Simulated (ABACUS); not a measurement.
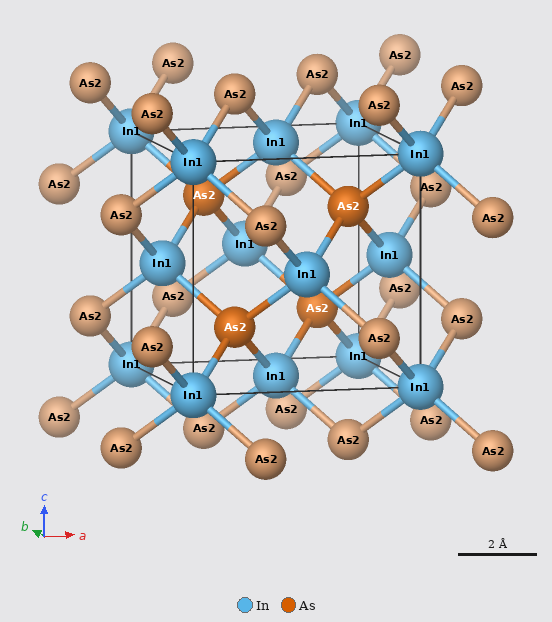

*The input geometry (ball-and-stick view of the cell 4 times as large as that of the calculation, set on its symmetry axes, seen slightly off an axis; neighbours outside the cell are drawn fainter; atoms are numbered from 1 in the order of the input).*

Electronic-structure run, with input and output: InAs (part 1 of 2)

- system: InAs (F-43m, 2 atoms in the cell)
- method: Kohn-Sham DFT of a periodic cell, BP86, PseudoDojo NC SR 0.5 PBE standard, no spin polarisation (ABACUS 3.10.1)

The structure derives from an entry of the Crystallography Open Database. It belongs to a series of runs on one base structure; here: bands on the converged density.

Input file
```
INPUT_PARAMETERS
suffix              InAs
calculation         nscf
basis_type          pw
pseudo_dir          ./
symmetry            -1
dft_functional      GGA_X_B88+GGA_C_P86
ecutwfc             84.0
pseudo_rcut         10
nspin               1
nbands              24
ks_solver           dav
smearing_method     fd
smearing_sigma      0.00367493
scf_thr             1e-08
scf_nmax            100
mixing_type         broyden
mixing_beta         0.7
init_chg            file
pw_diag_thr         1e-07
out_band            1
kpar                4
```

File STRU
```
ATOMIC_SPECIES
In 114.8180 In.upf
As 74.9216 As.upf

LATTICE_CONSTANT
1.8897261246

LATTICE_VECTORS
0.0000000000 3.0180000000 3.0180000000
3.0180000000 0.0000000000 3.0180000000
3.0180000000 3.0180000000 0.0000000000

ATOMIC_POSITIONS
Direct

In
0.0
1
0.0000000000 0.0000000000 0.0000000000 1 1 1

As
0.0
1
0.7500000000 0.7500000000 0.7500000000 1 1 1
```

File KPT
```
K_POINTS
12
Line
0.00000000 0.00000000 0.00000000 10 // G
0.50000000 0.00000000 0.50000000 10 // X
0.50000000 0.25000000 0.75000000 10 // W
0.37500000 0.37500000 0.75000000 10 // K
0.00000000 0.00000000 0.00000000 10 // G
0.50000000 0.50000000 0.50000000 10 // L
0.62500000 0.25000000 0.62500000 10 // U
0.50000000 0.25000000 0.75000000 10 // W
0.50000000 0.50000000 0.50000000 10 // L
0.37500000 0.37500000 0.75000000 1 // K
0.62500000 0.25000000 0.62500000 10 // U
0.50000000 0.00000000 0.50000000 1 // X
```

Machine: 4 threads of Intel Xeon (Granite Rapids), 16 GiB of memory available, shared host.

Run as:
```bash
OMP_NUM_THREADS=1 mpirun -np 4 abacus > log
```

The program's output
```
ABACUS v3.10.1

               Atomic-orbital Based Ab-initio Computation at UStc

 ------------------------------------------------------------------------------------

 READING GENERAL INFORMATION
                           global_out_dir = OUT.InAs/
                           global_in_card = INPUT
                               pseudo_dir = ./
                              orbital_dir =
                                    DSIZE = 4
                                    GSIZE = 1

 READING UNITCELL INFORMATION
                                    ntype = 2
                  lattice constant (Bohr) = 1.88973
              lattice constant (Angstrom) = 1

 READING ATOM TYPE 1
                               atom label = In
                      L=0, number of zeta = 1
                      L=1, number of zeta = 1
                      L=2, number of zeta = 1
             number of atom for this type = 1

 READING ATOM TYPE 2
                               atom label = As
                      L=0, number of zeta = 1
                      L=1, number of zeta = 1
                      L=2, number of zeta = 1
             number of atom for this type = 1

                        TOTAL ATOM NUMBER = 2
DIRECT COORDINATES
    atom                   x                   y                   z     mag                  vx                  vy                  vz
taud_In1            0.0000000000        0.0000000000        0.0000000000  0.0000        0.0000000000        0.0000000000        0.0000000000
taud_As1            0.7500000000        0.7500000000        0.7500000000  0.0000        0.0000000000        0.0000000000        0.0000000000

                          Volume (Bohr^3) = 371.009
                             Volume (A^3) = 54.9778

 Lattice vectors: (Cartesian coordinate: in unit of a_0)
                   +0              +3.018              +3.018
               +3.018                  +0              +3.018
               +3.018              +3.018                  +0
 Reciprocal vectors: (Cartesian coordinate: in unit of 2 pi/a_0)
            -0.165673           +0.165673           +0.165673
            +0.165673           -0.165673           +0.165673
            +0.165673           +0.165673           -0.165673
 The esolver type has been set to : ksdft_pw

                PAO radial cut off (Bohr) = 10

 Read in pseudopotential file is In.upf
                     pseudopotential type = NC
          exchange-correlation functional = PBE
                 nonlocal core correction = 1
                        valence electrons = 13
                                     lmax = 2
                           number of zeta = 3
                     number of projectors = 6
                           L of projector = 0
                           L of projector = 0
                           L of projector = 1
                           L of projector = 1
                           L of projector = 2
                           L of projector = 2
 XC functional updated to : GGA_X_B88+GGA_C_P86
          exchange-correlation functional = GGA_X_B88+GGA_C_P86
                PAO radial cut off (Bohr) = 10

 Read in pseudopotential file is As.upf
                     pseudopotential type = NC
          exchange-correlation functional = PBE
                 nonlocal core correction = 1
                        valence electrons = 15
                                     lmax = 2
                           number of zeta = 3
                     number of projectors = 6
                           L of projector = 0
                           L of projector = 0
                           L of projector = 1
                           L of projector = 1
                           L of projector = 2
                           L of projector = 2
 XC functional updated to : GGA_X_B88+GGA_C_P86
          exchange-correlation functional = GGA_X_B88+GGA_C_P86
     initial pseudo atomic orbital number = 18

 SETUP THE ELECTRONS NUMBER
            electron number of element In = 13
      total electron number of element In = 13
            electron number of element As = 15
      total electron number of element As = 15
            AUTOSET number of electrons:  = 28
                           occupied bands = 14
                                   NBANDS = 24
                                   NLOCAL = 18

%%%%%%%%%%%%%%%%%%%%%%%%%%%%%%%%%%%%%%%%%%%%%%%%%%%%%%%%%%%%%%%%%%%%%%%%%%%%%%%%%%%%%%%%%%%%%%%%%%%%%%%%%%
 Warning: the number of valence electrons in pseudopotential > 3 for In: [Kr] 4d10 5s2 5p1
 Warning: the number of valence electrons in pseudopotential > 5 for As: [Ar] 3d10 4s2 4p3
 Pseudopotentials with additional electrons can yield (more) accurate outcomes, but may be less efficient.
 If you're confident that your chosen pseudopotential is appropriate, you can safely ignore this warning.
%%%%%%%%%%%%%%%%%%%%%%%%%%%%%%%%%%%%%%%%%%%%%%%%%%%%%%%%%%%%%%%%%%%%%%%%%%%%%%%%%%%%%%%%%%%%%%%%%%%%%%%%%%

 SETUP THE PLANE WAVE BASIS
 energy cutoff for charge/potential (unit:Ry) = 336
            fft grid for charge/potential = [ 48, 48, 48 ]
                        fft grid division = [ 1, 1, 1 ]
        big fft grid for charge/potential = [ 48, 48, 48 ]
                                     nbxx = 110592
                                     nrxx = 110592

 SETUP PLANE WAVES FOR CHARGE/POTENTIAL
                    number of plane waves = 38709
                         number of sticks = 1507

 PARALLEL PW FOR CHARGE/POTENTIAL
     PROC   COLUMNS(POT)             PW
        1           1507          38709
 --------------- sum -------------------
        1           1507          38709
                            number of |g| = 372
                                  max |g| = 30.3843
                                  min |g| = 0

----------- Double Check Mixing Parameters Begin ------------
mixing_type: broyden
mixing_beta: 0.7
mixing_gg0: 1
mixing_gg0_min: 0.1
mixing_ndim: 8
----------- Double Check Mixing Parameters End ------------

 SETUP K-POINTS
                                    nspin = 1
                                   nkstot = 102
K-POINTS DIRECT COORDINATES
 KPOINTS    DIRECT_X    DIRECT_Y    DIRECT_Z  WEIGHT
       1  0.00000000  0.00000000  0.00000000  1.0000
       2  0.05000000  0.00000000  0.05000000  1.0000
       3  0.10000000  0.00000000  0.10000000  1.0000
       4  0.15000000  0.00000000  0.15000000  1.0000
       5  0.20000000  0.00000000  0.20000000  1.0000
       6  0.25000000  0.00000000  0.25000000  1.0000
       7  0.30000000  0.00000000  0.30000000  1.0000
       8  0.35000000  0.00000000  0.35000000  1.0000
       9  0.40000000  0.00000000  0.40000000  1.0000
      10  0.45000000  0.00000000  0.45000000  1.0000
      11  0.50000000  0.00000000  0.50000000  1.0000
      12  0.50000000  0.02500000  0.52500000  1.0000
      13  0.50000000  0.05000000  0.55000000  1.0000
      14  0.50000000  0.07500000  0.57500000  1.0000
      15  0.50000000  0.10000000  0.60000000  1.0000
      16  0.50000000  0.12500000  0.62500000  1.0000
      17  0.50000000  0.15000000  0.65000000  1.0000
      18  0.50000000  0.17500000  0.67500000  1.0000
      19  0.50000000  0.20000000  0.70000000  1.0000
      20  0.50000000  0.22500000  0.72500000  1.0000
      21  0.50000000  0.25000000  0.75000000  1.0000
      22  0.48750000  0.26250000  0.75000000  1.0000
      23  0.47500000  0.27500000  0.75000000  1.0000
      24  0.46250000  0.28750000  0.75000000  1.0000
      25  0.45000000  0.30000000  0.75000000  1.0000
      26  0.43750000  0.31250000  0.75000000  1.0000
      27  0.42500000  0.32500000  0.75000000  1.0000
      28  0.41250000  0.33750000  0.75000000  1.0000
      29  0.40000000  0.35000000  0.75000000  1.0000
      30  0.38750000  0.36250000  0.75000000  1.0000
[... 72 further k points ...]

           k-point number in this process = 26
       minimum distributed K point number = 25

[... K-POINTS CARTESIAN COORDINATES: 26 rows ...]

[... K-POINTS DIRECT COORDINATES: 26 rows ...]

 SETUP PLANE WAVES FOR WAVE FUNCTIONS
     energy cutoff for wavefunc (unit:Ry) = 84
              fft grid for wave functions = [ 48, 48, 48 ]
                    number of plane waves = 5961
                         number of sticks = 433

 PARALLEL PW FOR WAVE FUNCTIONS
     PROC   COLUMNS(POT)             PW
        1            433           5961
 --------------- sum -------------------
        1            433           5961

 SETUP NONLOCAL PSEUDOPOTENTIALS IN PLANE WAVE BASIS
 In non-local projectors:
 projector 1 L=0
 projector 2 L=0
 projector 3 L=1
 projector 4 L=1
 projector 5 L=2
 projector 6 L=2
 As non-local projectors:
 projector 1 L=0
 projector 2 L=0
 projector 3 L=1
 projector 4 L=1
 projector 5 L=2
 projector 6 L=2
      TOTAL NUMBER OF NONLOCAL PROJECTORS = 36

 Init Non-Local PseudoPotential table :
 Init Non-Local-Pseudopotential done.

                                     npwx = 4909

 Make real space PAO into reciprocal space.
       max mesh points in Pseudopotential = 1001
     dq(describe PAO in reciprocal space) = 0.01
                                    max q = 1104

 number of pseudo atomic orbitals for In is 3
WARNING: norm of atomic wavefunction # 2 of atomic type In is 0.999992, renormalized
WARNING: norm of atomic wavefunction # 3 of atomic type In is 0.998067, renormalized

 number of pseudo atomic orbitals for As is 3
WARNING: norm of atomic wavefunction # 3 of atomic type As is 0.99996, renormalized

 -------------------------------------------
 NONSELF-CONSISTENT
 -------------------------------------------
                                 init_chg = file
 try to read charge from file
 Read in the charge density: OUT.InAs//InAs-CHARGE-DENSITY.restart

 PW ALGORITHM --------------- ION=   1  ELEC=   1--------------------------------
```
